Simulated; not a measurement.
# Geometry relaxation of Ir (part 1 of 2)

Ir (slab, 4 atoms in the cell), computed with DFT r2SCAN, scalar-relativistic, plane waves, PAW, no spin polarisation.

The structure derives from an entry of the Crystallography Open Database. The input holds or restrains some coordinates. It belongs to a series of runs on one base structure; here: clean slab, lower half held. Figures and captions count atoms from 1; the log counts them from 0 in places.

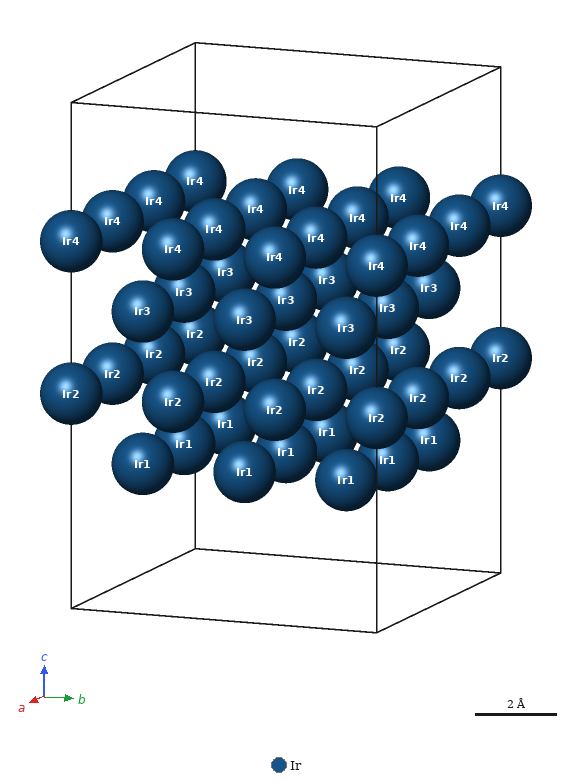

**Figure 1.** The structure as given in the input (spheres-only view of the 3 × 3 repeat of the cell, with the vacuum cut short, seen slightly off an axis; atoms are numbered from 1 in the order of the input). An atom can appear more than once, as a periodic image.

### The input
```yaml
crystal:
  lattice:
    - [2.7182807111, 0.0, 0.0]
    - [0.0, 2.7182807111, 0.0]
    - [0.0, 0.0, 22.766344172]
  atoms:
    - { symbol: Ir, position: [0.5, 0.5, 0.3733581437] }
    - { symbol: Ir, position: [0.0, 0.0, 0.4577860479] }
    - { symbol: Ir, position: [0.5, 0.5, 0.5422139521] }
    - { symbol: Ir, position: [0.0, 0.0, 0.6266418563] }
basis:
  ecutwfc: 500
kpoints:
  mp_grid: { grid: [11, 11, 1] }
hamiltonian:
  xc: r2scan
scf:
  occupations: { method: gaussian, width: 0.1 }
output:
  forces: true
  eigenvalues: true
  write_density: true
  write_potential: true
  elf: true
  volumetric_format: npy
relax:
  adjacent_minimum: "off"
  f_tol: 0.03
  max_steps: 70
  constraints: [{ sites: [0, 1] }]
efield:
  axis: 3
  dipole_correction: true
  ramp_width: 0.04
```

Run on 2 threads of Intel Xeon @ 2.50GHz (Skylake/Cascade Lake), 32 GiB of memory available, shared host.

Command:
```bash
dft run input.yaml --threads 2 --pin off --max-ram 5120MiB --backend cpu --events-out ev --progress --plain --runs-dir out
```

### Output
```
Engine: dft, x86_64-unknown-linux-gnu
Pseudopotentials: kind: paw
Pseudopotential: Ir, paw, valence charge 17, recommended cutoff 500 eV (meta_gga), Ir.paw
Functional definition: r2SCAN
  parameter k0 = 0.174
  parameter k1 = 0.065
  parameter a1 = 4.9479
  exchange = r2scan_x(k0 = k0, k1 = k1, a1 = a1)
  correlation = r2scan_c
Crystal: 4 atoms, lattice volume = 168.222 Å³
Basis set: ecut = 500 eV, 4151 PW (Γ), exchange–correlation on 80×80×720 points (64 copies of the dense FFT grid, shifted against one another)
Bands: 41, of which v1, the nominal top of the filled ones, is band 34 counted from 1 (33 counted from 0)
Symmetry: 8 space group operations
k-points: 21 of 121
Non-local potential: Ir, projectors of the file, l = 0: 3, l = 1: 2, l = 2: 2, l = 3: 1
PAW form: soft (Blöchl's): semilocal exchange-correlation on the pseudo side does not see the compensation charge
PAW frozen core: Ir, regenerated for the run's functional (the file was generated under x = pbe(κ = 0.804, μ = 0.2195149727645171), c = pbe(β = 0.06672455060314922))
PAW one-centre angular grid: Ir, 590 points (default); XC on 160 Gauss nodes
Initial density: superposition of atomic densities (neutral atoms: chi_scale 0, normalization atom), corrected by the library's trained network
Initial wavefunctions: pseudopotential atomic-orbital guess
Functional: x = r2scan, c = r2scan; τ floored in thin density (d = 2e-4 eV/Å³)
SCF iter   1: F=—  HF=-47791.720797 eV  |F-HF|=—  |Δ(HF+E_count)|=         —  Δρ=9.11e-3  dr2=6.07e-1  dr2_τ=1.16e-1  ethr=1.77e-3  p=0.000 e·Å  D=2.17e-13 V/Å  ΔV_dip=-0.00 eV  dr2_dipole=8.72e-9  V_vac-E_F(+/−)=5.46/5.46 eV  ⟨swp⟩=7.9  Hψ=3857  notcnv=0
efield: sawtooth ramp at fractional position 0.9800 (placed from the atoms, in the widest stretch of the axis that holds none; the zero of the levels goes with the place), width 0.0400; the density the first Hamiltonian is built on has a dipole p = 0.000 e·Å; the dipole correction subtracts the counter field D = 2.17e-13 V/Å, which shifts the + side's vacuum level by -0.00 eV against the − side's; the planar-averaged density in the ramp window peaks in size at 9.8e-6 e/Å³
preconditioner: auto → LDOS  [metal: Δε(μ)=0.024 eV  Ē_g=6.223 eV  σ=0.100 eV  W_gap=0.13  n_scr=28 (ndim 8)  ℏωp=17.2 eV  f_vac=0.586  D(μ)=6.15/eV (n_scr^D=54)  β→1.0]
SCF iter   2: F=—  HF=-47791.804119 eV  |F-HF|=—  |Δ(HF+E_count)|=   8.33e-2  Δρ=2.88e-3  dr2=2.15e-2  dr2_τ=7.74e-3  ethr=8.93e-4  p=-0.000 e·Å  D=-7.48e-7 V/Å  ΔV_dip=0.00 eV  dr2_dipole=8.99e-12  V_vac-E_F(+/−)=5.55/5.55 eV  ⟨swp⟩=2.3  Hψ=1166  notcnv=0  defer=28
SCF iter   3: F=—  HF=-47791.807663 eV  |F-HF|=—  |Δ(HF+E_count)|=   3.54e-3  Δρ=1.81e-3  dr2=1.28e-2  dr2_τ=1.45e-3  ethr=3.16e-5  p=0.000 e·Å  D=5.92e-6 V/Å  ΔV_dip=-0.00 eV  dr2_dipole=1.07e-9  V_vac-E_F(+/−)=5.57/5.57 eV  ⟨swp⟩=3.2  Hψ=1840  notcnv=0  defer=28
SCF iter   4: F=—  HF=-47791.805028 eV  |F-HF|=—  |Δ(HF+E_count)|=   2.63e-3  Δρ=3.52e-4  dr2=4.08e-4  dr2_τ=3.46e-5  ethr=1.88e-5  p=0.000 e·Å  D=2.97e-6 V/Å  ΔV_dip=-0.00 eV  dr2_dipole=6.75e-11  V_vac-E_F(+/−)=5.60/5.60 eV  ⟨swp⟩=2.0  Hψ=1221  notcnv=0  defer=28
SCF iter   5: F=—  HF=-47791.805092 eV  |F-HF|=—  |Δ(HF+E_count)|=   6.45e-5  Δρ=1.39e-4  dr2=8.38e-5  dr2_τ=7.43e-6  ethr=6.00e-7  p=0.000 e·Å  D=1.91e-6 V/Å  ΔV_dip=-0.00 eV  dr2_dipole=1.28e-10  V_vac-E_F(+/−)=5.62/5.62 eV  ⟨swp⟩=3.2  Hψ=1667  notcnv=0  defer=28
SCF iter   6: F=-47791.805088 eV  HF=-47791.805092 eV  |F-HF|=3.56e-6  |Δ(HF+E_count)|=   8.21e-7  Δρ=5.76e-5  dr2=1.09e-5  dr2_τ=1.00e-6  ethr=3.31e-8  p=0.000 e·Å  D=1.15e-6 V/Å  ΔV_dip=-0.00 eV  dr2_dipole=4.14e-11  V_vac-E_F(+/−)=5.63/5.63 eV  ⟨swp⟩=21.8  Hψ=10182  notcnv=0
SCF 1 converged in 6 iterations: F = -47791.805088 eV  dr2 = 1.09e-5
  greatest PAW one-centre occupation: 1.001 electrons in one spin orbital (limit 2), on the Ir atom at site 0 (counted from 0), in its partial waves of l = 1
relax step   1: F+E_penalty+E_count = -47791.80508798 eV  Δ(F+E_penalty+E_count) = +0.000e0 eV  max|allowed force component| = 9.820e-1 eV/Å  Δτ_max = 0.0000 Å  (6 SCF iters, dr2 threshold 2.25e-5 eV, accepted)
Initial density: handed on by an earlier stage of this run
Initial wavefunctions: those handed on with the density
SCF iter   1: F=—  HF=-47791.072325 eV  |F-HF|=—  |Δ(HF+E_count)|=         —  Δρ=1.96e-2  dr2=7.92e0  dr2_τ=7.24e0  ethr=3.10e-3  p=0.000 e·Å  D=1.61e-6 V/Å  ΔV_dip=-0.00 eV  dr2_dipole=3.04e0  V_vac-E_F(+/−)=5.51/5.51 eV  ⟨swp⟩=5.0  Hψ=2378  notcnv=0  defer=16
efield: sawtooth ramp at fractional position 0.9800 (handed on by an earlier solve), width 0.0400; the density the first Hamiltonian is built on has a dipole p = 0.000 e·Å; the dipole correction subtracts the counter field D = 1.61e-6 V/Å, which shifts the + side's vacuum level by -0.00 eV against the − side's; the planar-averaged density in the ramp window peaks in size at 8.1e-6 e/Å³
preconditioner: auto → LDOS  [metal: Δε(μ)=0.040 eV  Ē_g=6.528 eV  σ=0.100 eV  W_gap=0.21  n_scr=28 (ndim 8)  ℏωp=17.2 eV  f_vac=0.597  D(μ)=5.50/eV (n_scr^D=36)  β→1.0]
SCF iter   2: F=—  HF=-47791.893419 eV  |F-HF|=—  |Δ(HF+E_count)|=   8.21e-1  Δρ=1.27e-2  dr2=1.47e0  dr2_τ=1.10e-1  ethr=3.10e-3  p=0.026 e·Å  D=2.83e-2 V/Å  ΔV_dip=-0.65 eV  dr2_dipole=5.84e-1  V_vac-E_F(+/−)=5.08/5.73 eV  ⟨swp⟩=2.2  Hψ=1491  notcnv=0  defer=25
SCF iter   3: F=—  HF=-47791.791156 eV  |F-HF|=—  |Δ(HF+E_count)|=   1.02e-1  Δρ=5.34e-3  dr2=4.07e-1  dr2_τ=6.08e-3  ethr=2.16e-3  p=0.012 e·Å  D=1.30e-2 V/Å  ΔV_dip=-0.29 eV  dr2_dipole=1.74e-1  V_vac-E_F(+/−)=5.40/5.69 eV  ⟨swp⟩=2.0  Hψ=1105  notcnv=0  defer=25
SCF iter   4: F=—  HF=-47791.785556 eV  |F-HF|=—  |Δ(HF+E_count)|=   5.60e-3  Δρ=1.70e-3  dr2=8.76e-2  dr2_τ=4.92e-4  ethr=5.99e-4  p=0.005 e·Å  D=5.81e-3 V/Å  ΔV_dip=-0.13 eV  dr2_dipole=3.86e-2  V_vac-E_F(+/−)=5.55/5.68 eV  ⟨swp⟩=1.7  Hψ=1075  notcnv=0  defer=25
SCF iter   5: F=—  HF=-47791.785242 eV  |F-HF|=—  |Δ(HF+E_count)|=   3.14e-4  Δρ=8.85e-4  dr2=1.86e-2  dr2_τ=1.92e-4  ethr=1.29e-4  p=0.002 e·Å  D=2.17e-3 V/Å  ΔV_dip=-0.05 eV  dr2_dipole=8.01e-3  V_vac-E_F(+/−)=5.62/5.67 eV  ⟨swp⟩=1.5  Hψ=917  notcnv=0  defer=25
SCF iter   6: F=—  HF=-47791.785126 eV  |F-HF|=—  |Δ(HF+E_count)|=   1.16e-4  Δρ=2.18e-4  dr2=1.22e-3  dr2_τ=1.34e-5  ethr=2.74e-5  p=-0.001 e·Å  D=-1.32e-3 V/Å  ΔV_dip=0.03 eV  dr2_dipole=4.80e-4  V_vac-E_F(+/−)=5.69/5.66 eV  ⟨swp⟩=1.5  Hψ=966  notcnv=0  defer=25
SCF iter   7: F=—  HF=-47791.785207 eV  |F-HF|=—  |Δ(HF+E_count)|=   8.15e-5  Δρ=1.24e-4  dr2=7.47e-5  dr2_τ=3.11e-6  ethr=1.79e-6  p=-0.001 e·Å  D=-8.80e-4 V/Å  ΔV_dip=0.02 eV  dr2_dipole=1.80e-5  V_vac-E_F(+/−)=5.68/5.66 eV  ⟨swp⟩=2.0  Hψ=1097  notcnv=0  defer=25
SCF iter   8: F=-47791.785169 eV  HF=-47791.785202 eV  |F-HF|=3.29e-5  |Δ(HF+E_count)|=   5.06e-6  Δρ=4.14e-5  dr2=2.44e-5  dr2_τ=3.14e-7  ethr=8.86e-8  p=-0.001 e·Å  D=-9.07e-4 V/Å  ΔV_dip=0.02 eV  dr2_dipole=9.48e-6  V_vac-E_F(+/−)=5.68/5.66 eV  ⟨swp⟩=23.0  Hψ=9724  notcnv=0
SCF 2 converged in 8 iterations: F = -47791.785169 eV  dr2 = 2.44e-5
  Residual-converged pass: ⟨swp⟩=1.0  Hψ=945  notcnv=0  max |occ|·‖R‖ = 7.1e-9 eV (tolerance 1.0e-8 eV)  dr2=2.44e-5  dr2_τ=3.14e-7  dr2_onsite=5.35e-8  max |Δocc| = 1.8e-10
  greatest PAW one-centre occupation: 1.001 electrons in one spin orbital (limit 2), on the Ir atom at site 3 (counted from 0), in its partial waves of l = 1
relax step   2: F+E_penalty+E_count = -47791.78516938 eV  Δ(F+E_penalty+E_count) = +1.992e-2 eV  max|allowed force component| = 1.437e0 eV/Å  Δτ_max = 0.1934 Å  (8 SCF iters, dr2 threshold 6.03e-5 eV, rejected (line search))
iter 1 solved again at ethr=1.63e-4 eV; its pass at ethr=3.10e-3 eV (dr2=1.11e-1 eV) is discarded
SCF iter   1: F=—  HF=-47791.400979 eV  |F-HF|=—  |Δ(HF+E_count)|=         —  Δρ=5.71e-3  dr2=1.37e-1  dr2_τ=1.89e0  ethr=1.63e-4  p=-0.001 e·Å  D=-9.09e-4 V/Å  ΔV_dip=0.02 eV  dr2_dipole=4.11e-2  V_vac-E_F(+/−)=5.69/5.67 eV  ⟨swp⟩=2.0  Hψ=3386  notcnv=0  defer=25
efield: sawtooth ramp at fractional position 0.9800 (handed on by an earlier solve), width 0.0400; the density the first Hamiltonian is built on has a dipole p = -0.001 e·Å; the dipole correction subtracts the counter field D = -9.09e-4 V/Å, which shifts the + side's vacuum level by +0.02 eV against the − side's; the planar-averaged density in the ramp window peaks in size at 9.9e-6 e/Å³
eigensolver tolerance schedule calibrated: the retry pair's looser diagonalisation under-reported the residual by θ = 0.19 (0.15/decade); ethr = c·dr2/N_el runs at the constant in force after the calibration composes with the one it found (an armed cap, an earlier calibration), c = 4.5e-2
preconditioner: auto → LDOS  [metal: Δε(μ)=0.029 eV  Ē_g=6.352 eV  σ=0.100 eV  W_gap=0.16  n_scr=28 (ndim 8)  ℏωp=17.2 eV  f_vac=0.591  D(μ)=6.32/eV (n_scr^D=54)  β→1.0]
SCF iter   2: F=—  HF=-47791.871552 eV  |F-HF|=—  |Δ(HF+E_count)|=   4.71e-1  Δρ=5.46e-3  dr2=2.33e-1  dr2_τ=3.45e-3  ethr=9.15e-5  p=-0.005 e·Å  D=-5.34e-3 V/Å  ΔV_dip=0.12 eV  dr2_dipole=4.30e-2  V_vac-E_F(+/−)=5.79/5.67 eV  ⟨swp⟩=2.9  Hψ=1849  notcnv=0  defer=25
SCF iter   3: F=—  HF=-47791.855526 eV  |F-HF|=—  |Δ(HF+E_count)|=   1.60e-2  Δρ=2.93e-3  dr2=1.15e-1  dr2_τ=4.16e-4  ethr=9.15e-5  p=-0.002 e·Å  D=-2.51e-3 V/Å  ΔV_dip=0.06 eV  dr2_dipole=3.41e-2  V_vac-E_F(+/−)=5.72/5.67 eV  ⟨swp⟩=2.0  Hψ=1242  notcnv=0  defer=25
SCF iter   4: F=—  HF=-47791.855106 eV  |F-HF|=—  |Δ(HF+E_count)|=   4.20e-4  Δρ=1.91e-3  dr2=7.77e-3  dr2_τ=2.55e-3  ethr=7.70e-5  p=-0.001 e·Å  D=-1.35e-3 V/Å  ΔV_dip=0.03 eV  dr2_dipole=7.53e-4  V_vac-E_F(+/−)=5.68/5.65 eV  ⟨swp⟩=1.8  Hψ=1075  notcnv=0  defer=25
SCF iter   5: F=—  HF=-47791.853425 eV  |F-HF|=—  |Δ(HF+E_count)|=   1.68e-3  Δρ=8.88e-4  dr2=5.05e-3  dr2_τ=1.96e-4  ethr=5.19e-6  p=-0.000 e·Å  D=-3.01e-5 V/Å  ΔV_dip=0.00 eV  dr2_dipole=1.02e-3  V_vac-E_F(+/−)=5.65/5.65 eV  ⟨swp⟩=3.1  Hψ=1900  notcnv=0  defer=26
SCF iter   6: F=—  HF=-47791.853271 eV  |F-HF|=—  |Δ(HF+E_count)|=   1.53e-4  Δρ=1.03e-4  dr2=6.94e-5  dr2_τ=3.75e-6  ethr=3.37e-6  p=-0.000 e·Å  D=-4.10e-4 V/Å  ΔV_dip=0.01 eV  dr2_dipole=1.93e-5  V_vac-E_F(+/−)=5.66/5.66 eV  ⟨swp⟩=2.1  Hψ=1212  notcnv=0  defer=27
SCF iter   7: F=—  HF=-47791.853106 eV  |F-HF|=—  |Δ(HF+E_count)|=   1.66e-4  Δρ=7.67e-5  dr2=4.56e-5  dr2_τ=1.73e-6  ethr=4.63e-8  p=-0.000 e·Å  D=-2.75e-4 V/Å  ΔV_dip=0.01 eV  dr2_dipole=1.04e-5  V_vac-E_F(+/−)=5.66/5.66 eV  ⟨swp⟩=2.5  Hψ=1644  notcnv=0  defer=27
SCF iter   8: F=—  HF=-47791.853104 eV  |F-HF|=—  |Δ(HF+E_count)|=   1.82e-6  Δρ=1.94e-5  dr2=1.44e-6  dr2_τ=8.06e-8  ethr=3.04e-8  p=-0.000 e·Å  D=-1.37e-4 V/Å  ΔV_dip=0.00 eV  dr2_dipole=2.54e-7  V_vac-E_F(+/−)=5.66/5.66 eV  ⟨swp⟩=2.1  Hψ=1207  notcnv=0  defer=27
SCF iter   9: F=—  HF=-47791.853104 eV  |F-HF|=—  |Δ(HF+E_count)|=   2.02e-7  Δρ=9.79e-6  dr2=5.95e-7  dr2_τ=3.19e-8  ethr=9.60e-10  p=-0.000 e·Å  D=-8.85e-5 V/Å  ΔV_dip=0.00 eV  dr2_dipole=1.77e-7  V_vac-E_F(+/−)=5.66/5.66 eV  ⟨swp⟩=3.1  Hψ=1823  notcnv=0  defer=27
SCF iter  10: F=-47791.853104 eV  HF=-47791.853104 eV  |F-HF|=4.00e-8  |Δ(HF+E_count)|=   7.63e-9  Δρ=2.93e-6  dr2=4.25e-8  dr2_τ=5.88e-10  ethr=6.68e-11  p=-0.000 e·Å  D=-7.51e-5 V/Å  ΔV_dip=0.00 eV  dr2_dipole=1.22e-8  V_vac-E_F(+/−)=5.66/5.66 eV  ⟨swp⟩=17.4  Hψ=7590  notcnv=0
SCF 3 converged in 10 iterations: F = -47791.853104 eV  dr2 = 4.25e-8
relax step   3: F+E_penalty+E_count = -47791.85310389 eV  Δ(F+E_penalty+E_count) = -4.802e-2 eV  max|allowed force component| = 2.509e-1 eV/Å  Δτ_max = 0.0962 Å  (10 SCF iters, accepted)
SCF iter   1: F=—  HF=-47791.842558 eV  |F-HF|=—  |Δ(HF+E_count)|=         —  Δρ=1.29e-3  dr2=2.01e-2  dr2_τ=3.71e-2  ethr=3.77e-5  p=-0.000 e·Å  D=-7.53e-5 V/Å  ΔV_dip=0.00 eV  dr2_dipole=7.33e-3  V_vac-E_F(+/−)=5.66/5.66 eV  ⟨swp⟩=2.1  Hψ=1693  notcnv=0  defer=27
efield: sawtooth ramp at fractional position 0.9800 (handed on by an earlier solve), width 0.0400; the density the first Hamiltonian is built on has a dipole p = -0.000 e·Å; the dipole correction subtracts the counter field D = -7.53e-5 V/Å, which shifts the + side's vacuum level by +0.00 eV against the − side's; the planar-averaged density in the ramp window peaks in size at 1.1e-5 e/Å³
preconditioner: auto → LDOS  [metal: Δε(μ)=0.048 eV  Ē_g=6.349 eV  σ=0.100 eV  W_gap=0.26  n_scr=28 (ndim 8)  ℏωp=17.2 eV  f_vac=0.591  D(μ)=5.90/eV (n_scr^D=46)  β→1.0]
SCF iter   2: F=—  HF=-47791.856280 eV  |F-HF|=—  |Δ(HF+E_count)|=   1.37e-2  Δρ=8.58e-4  dr2=3.62e-3  dr2_τ=3.13e-4  ethr=2.96e-5  p=-0.002 e·Å  D=-1.81e-3 V/Å  ΔV_dip=0.04 eV  dr2_dipole=3.03e-4  V_vac-E_F(+/−)=5.69/5.65 eV  ⟨swp⟩=2.0  Hψ=1379  notcnv=0  defer=27
SCF iter   3: F=—  HF=-47791.855330 eV  |F-HF|=—  |Δ(HF+E_count)|=   9.49e-4  Δρ=2.59e-4  dr2=2.31e-4  dr2_τ=3.78e-5  ethr=5.32e-6  p=-0.001 e·Å  D=-9.89e-4 V/Å  ΔV_dip=0.02 eV  dr2_dipole=3.21e-5  V_vac-E_F(+/−)=5.67/5.65 eV  ⟨swp⟩=2.0  Hψ=1218  notcnv=0  defer=27
SCF iter   4: F=—  HF=-47791.855312 eV  |F-HF|=—  |Δ(HF+E_count)|=   1.83e-5  Δρ=9.18e-5  dr2=8.00e-5  dr2_τ=1.80e-6  ethr=3.40e-7  p=-0.000 e·Å  D=-4.63e-4 V/Å  ΔV_dip=0.01 eV  dr2_dipole=2.77e-5  V_vac-E_F(+/−)=5.66/5.65 eV  ⟨swp⟩=2.0  Hψ=1251  notcnv=0  defer=27
SCF iter   5: F=—  HF=-47791.855308 eV  |F-HF|=—  |Δ(HF+E_count)|=   4.21e-6  Δρ=2.95e-5  dr2=8.46e-6  dr2_τ=2.04e-7  ethr=1.18e-7  p=-0.000 e·Å  D=-1.83e-4 V/Å  ΔV_dip=0.00 eV  dr2_dipole=4.54e-6  V_vac-E_F(+/−)=5.65/5.65 eV  ⟨swp⟩=2.0  Hψ=1248  notcnv=0  defer=27
SCF iter   6: F=-47791.855308 eV  HF=-47791.855309 eV  |F-HF|=2.72e-7  |Δ(HF+E_count)|=   6.90e-7  Δρ=1.30e-5  dr2=5.41e-7  dr2_τ=7.37e-8  ethr=5.79e-9  p=0.000 e·Å  D=1.63e-5 V/Å  ΔV_dip=-0.00 eV  dr2_dipole=4.54e-13  V_vac-E_F(+/−)=5.65/5.65 eV  ⟨swp⟩=20.0  Hψ=8518  notcnv=0
SCF 4 converged in 6 iterations: F = -47791.855308 eV  dr2 = 5.41e-7
relax step   4: F+E_penalty+E_count = -47791.85530828 eV  Δ(F+E_penalty+E_count) = -2.204e-3 eV  max|allowed force component| = 3.730e-3 eV/Å  Δτ_max = 0.0105 Å  (6 SCF iters, dr2 threshold 3.94e-6 eV, accepted)
iter 1 solved again at ethr=7.96e-10 eV; its pass at ethr=3.10e-3 eV (dr2=5.41e-7 eV) is discarded
```
